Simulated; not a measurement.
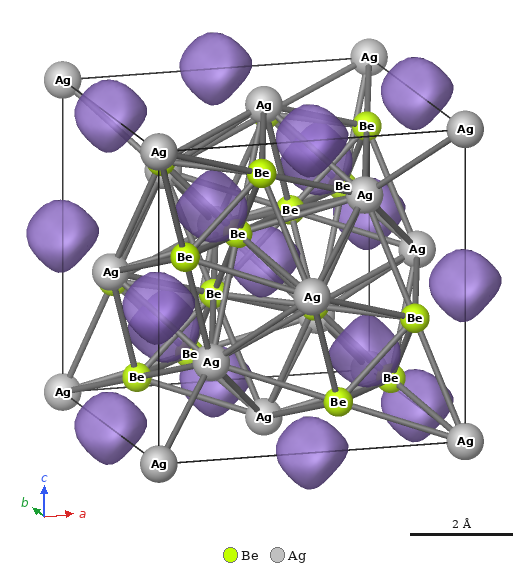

Be2Ag. Isosurface of the ELF at 0.7 (purple), seen slightly off an axis. Core shells and regions of very low density are left out. Sticks mark near contacts.

Space group Fd-3m.

Theory: DFT PBEsol, scalar-relativistic, plane waves, PAW.

```cif
data_structure
_symmetry_space_group_name_H-M 'P 1'
_symmetry_Int_Tables_number 1
_cell_length_a 6.3408
_cell_length_b 6.3408
_cell_length_c 6.3408
_cell_angle_alpha 90.000
_cell_angle_beta 90.000
_cell_angle_gamma 90.000
_cell_volume 254.94
loop_
_atom_site_label
_atom_site_type_symbol
_atom_site_fract_x
_atom_site_fract_y
_atom_site_fract_z
_atom_site_occupancy
Be1 Be 0.62500 0.12500 0.12500 1
Be2 Be 0.12500 0.62500 0.12500 1
Be3 Be 0.12500 0.12500 0.62500 1
Be4 Be 0.62500 0.62500 0.62500 1
Be5 Be 0.62500 0.37500 0.37500 1
Be6 Be 0.12500 0.87500 0.37500 1
Be7 Be 0.12500 0.37500 0.87500 1
Be8 Be 0.62500 0.87500 0.87500 1
Be9 Be 0.87500 0.37500 0.12500 1
Be10 Be 0.37500 0.87500 0.12500 1
Be11 Be 0.37500 0.37500 0.62500 1
Be12 Be 0.87500 0.87500 0.62500 1
Be13 Be 0.87500 0.12500 0.37500 1
Be14 Be 0.37500 0.62500 0.37500 1
Be15 Be 0.37500 0.12500 0.87500 1
Be16 Be 0.87500 0.62500 0.87500 1
Ag1 Ag 0.00000 0.00000 0.00000 1
Ag2 Ag 0.50000 0.50000 0.00000 1
Ag3 Ag 0.50000 0.00000 0.50000 1
Ag4 Ag 0.00000 0.50000 0.50000 1
Ag5 Ag 0.25000 0.25000 0.25000 1
Ag6 Ag 0.75000 0.75000 0.25000 1
Ag7 Ag 0.75000 0.25000 0.75000 1
Ag8 Ag 0.25000 0.75000 0.75000 1
```

Q: Where are the electrons localised?

A: At this value the surface marks out eight pockets between the atoms, centred on no nucleus (multi-centre or interstitial), counted in one cell of 24 atoms. Regions shared between cells count once. Profiles from the grid: Be–Be (2.24 Å): the ELF peaks at about 0.70 between the atoms. Be–Ag (2.63 Å): the ELF is about 0.25 at the midpoint; no localised pair shows between them.

The PBEsol cell relaxation behind this (6 atoms in its input) took 23 s on one thread of Arm Neoverse V1. Command: `dft run input.yaml --threads 1 --pin off --max-ram 2560MiB --backend cpu --events-out ev --progress --plain --runs-dir out`. The host was shared, so the time is rough. The program was a development build.
